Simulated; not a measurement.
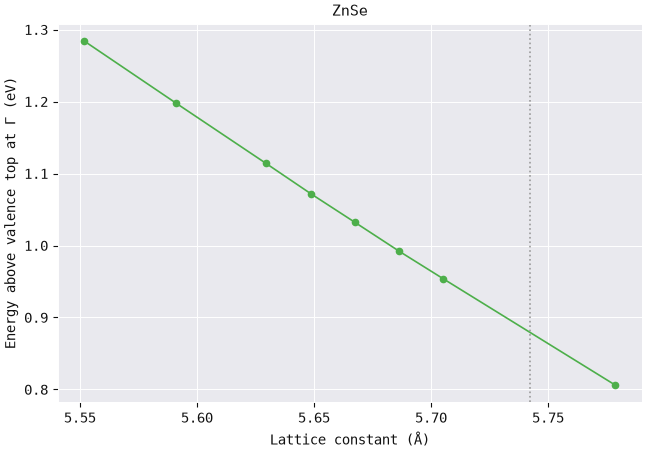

Lowest conduction level at Γ, counted from the valence-band top at Γ. One run is left out (dotted line).

System: zincblende ZnSe, space group F-43m (No. 216), 2 atoms in the primitive cell. The cell is scaled uniformly. LDA, built-in PAW set, no spin polarisation, no spin-orbit coupling, 8×8×8 k mesh, 420 eV cutoff.

```csv
cell,Γ (eV),pressure (GPa)
a = 5.552 Å,1.28,0.6
a = 5.591 Å,1.20,−0.9
a = 5.630 Å,1.11,−2.2
a = 5.649 Å,1.07,−2.8
a = 5.668 Å,1.03,−3.4
a = 5.686 Å,0.99,−3.9
a = 5.705 Å,0.95,−4.4
a = 5.779 Å,0.81,−6.2
```

**Estimate the values at a = 5.742 Å.**

A fit through the other points against the logarithm of the volume gives 0.88 eV at Γ (a straight line). The run itself gives 0.88 eV, within 0.01 eV of the estimate.

The PAW data sets were made with another functional. Spin-orbit coupling is left out, which matters for Se. LDA, GGA and most meta-GGA functionals understate gaps.

Run times: 9 timed runs behind this (inputs of 2 atoms) needed 2.1 to 17 s of wall time each (median 2.1 s), on one thread of Intel Xeon 6975P-C (Granite Rapids). The hosts were shared, and the program was a development build.
